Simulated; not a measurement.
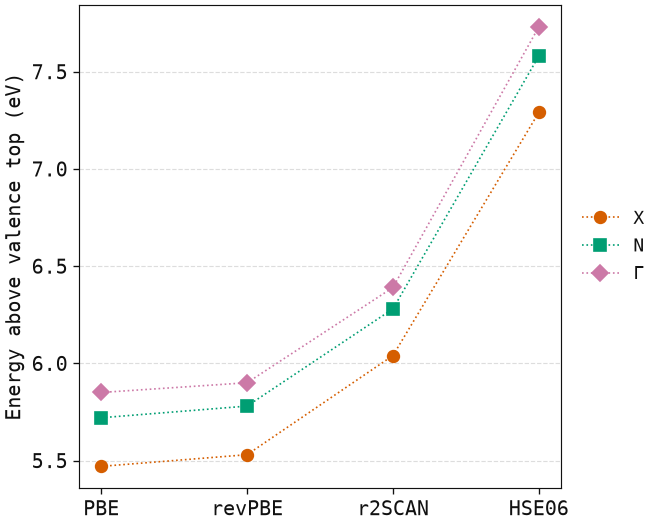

Lowest conduction level at each named k point, counted from the valence-band top at Γ, by several methods on one cell of HfSiO₄, space group I4_1/amd (No. 141), 12 atoms in the primitive cell; a = 6.572 Å, c = 5.963 Å (tetragonal axes). All runs are without spin-orbit coupling and carry no moments. In reduced coordinates of the cell that was run, X is (0, 0, 0.5) and N is (0, 0.5, 0). The cell is at 7 GPa in PBE.

| method | program | X (eV) | N (eV) | Γ (eV) |
| --- | --- | --- | --- | --- |
| PBE | unnamed code | 5.47 | 5.72 | 5.85 |
| revPBE | unnamed code | 5.53 | 5.78 | 5.90 |
| r2SCAN | unnamed code | 6.04 | 6.28 | 6.39 |
| HSE06 | unnamed code | 7.29 | 7.58 | 7.73 |

> One method is left out: PBE0. Predict its row. It was run as: PBE0, built-in PAW, 4×4×4 k mesh, 420 eV cutoff, Fermi-Dirac smearing of 0.05 eV.

PBE0 keeps the long-range exact exchange that HSE06 screens off, so it lies above HSE06, here by 0.77 eV at X. PBE0 gives 8.06 eV at X, 8.36 eV at N and 8.52 eV at Γ, which is +2.59 eV from PBE at X.

> Does PBE0 shift these levels rigidly from PBE?

The shifts are +2.59 eV at X, +2.64 eV at N and +2.67 eV at Γ, and at points that aren't plotted +2.66 eV (M): over the named points that both runs hold, a spread of 0.08 eV on a mean of 2.64 eV, so one shift describes them well.

> How do the methods rank at X?

From low to high: PBE 5.47, revPBE 5.53, r2SCAN 6.04, HSE06 7.29, PBE0 8.06 eV.

Settings. PBE: built-in PAW, 6×6×6 k mesh, 420 eV cutoff, Gaussian smearing of 0.011 eV. revPBE: built-in PAW, 6×6×6 k mesh, 420 eV cutoff, Fermi-Dirac smearing of 0.05 eV. r2SCAN: built-in PAW, 6×6×6 k mesh, 500 eV cutoff, Fermi-Dirac smearing of 0.05 eV. HSE06: built-in PAW, 4×4×4 k mesh, 420 eV cutoff, Fermi-Dirac smearing of 0.05 eV.

These are five of the 7 methods that were run on this cell. Spin-orbit coupling is left out, which matters for Hf. revPBE, r2SCAN, HSE06 and PBE0: the PAW data sets were made with another functional. LDA, GGA and most meta-GGA functionals understate gaps. In reduced coordinates of the cell that was run, M is (−0.5, 0.5, 0.5).

Wall times with 12 atoms in the input: PBE single point, 5.1 s on 4 threads; revPBE band structure, 14 s on 4 threads; r2SCAN band structure, 16 s on 4 threads; PBE0 single point, 29 s on one NVIDIA H100 GPU, with 2 threads; HSE06 single point, 37 s on one NVIDIA H100 GPU, with 2 threads. They ran on 2 to 4 threads of various AMD EPYC, Arm Neoverse and Intel Xeon processors, plus one NVIDIA H100 GPU for 2 of the runs. The times give a sense of scale, and aren't a controlled comparison. The hosts were shared, and the program was a development build.
